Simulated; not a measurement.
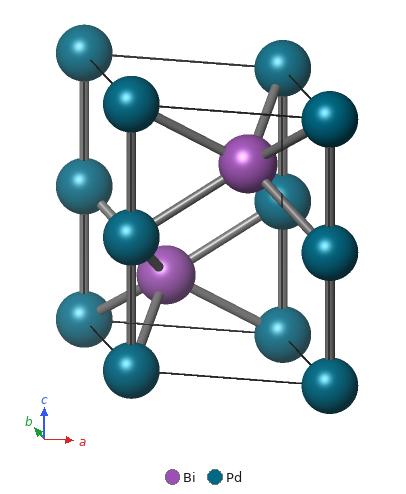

Ball-and-stick representation of a periodic structure, projected slightly off an axis. The box is the conventional unit cell; atoms on or close to its faces, edges and corners are drawn wherever they repeat. Cell: a = 4.25 Å, b = 4.25 Å, c = 5.64 Å, α = 90.00°, β = 90.00°, γ = 120.00°.

The model was built from a structure as deposited in the Crystallography Open Database. Earlier steps of the study may have refined or changed the cell and positions. It went into a calculation with the program.

Q: In words:

A: The stoichiometry is BiPd. Its lattice is primitive hexagonal, its space group P6_3/mmc (No. 194). This arrangement goes by the name nickel arsenide (NiAs) type. Atoms per cell: 4 (2 Bi, 2 Pd). Bi is coordinated by six Pd at about 2.8 Å. Each Pd has six Bi and two Pd in a distorted cubic arrangement (about 2.8 Å to Bi, 2.8 Å to Pd). The bonds build a three-dimensional framework.

Setup: DFT PBEsol, scalar-relativistic, plane waves, PAW; a 420 eV plane-wave basis, k-point mesh 12×12×8, Gaussian smearing of 0.1 eV, no spin polarisation.

Q: Does it come out as a metal, or with a gap?

A: No gap: in this calculation bands cross the Fermi level.

Q: What does a Bader analysis give?

A: Bi +0.48 e; Pd -0.48 e.

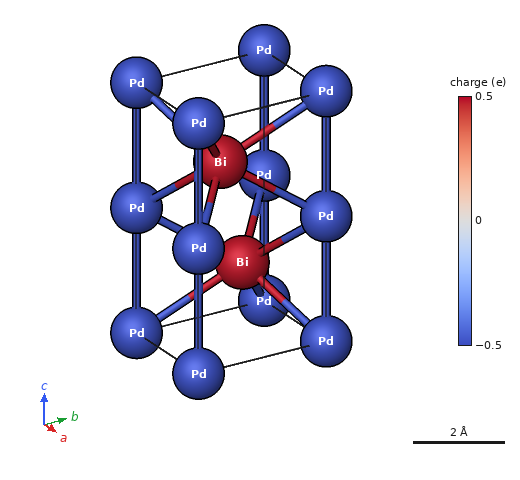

The atoms coloured by those charges. The run's cell of 4 atoms is drawn.

Q: Is the structure in equilibrium?

A: Yes. All forces vanish to within 0.01 eV/Å. The pressure is 0.0 GPa, close to zero.

A run of the PBEsol single point behind this (4 atoms in its input) needed 75 s of wall time on one thread of Arm Neoverse V2, with a peak memory of 0.76 GiB. Command: `dft run input.yaml --threads 1 --pin off --max-ram 2560MiB --backend cpu --events-out ev --progress --plain --runs-dir out`. The host was shared with other jobs. The program was a development build.
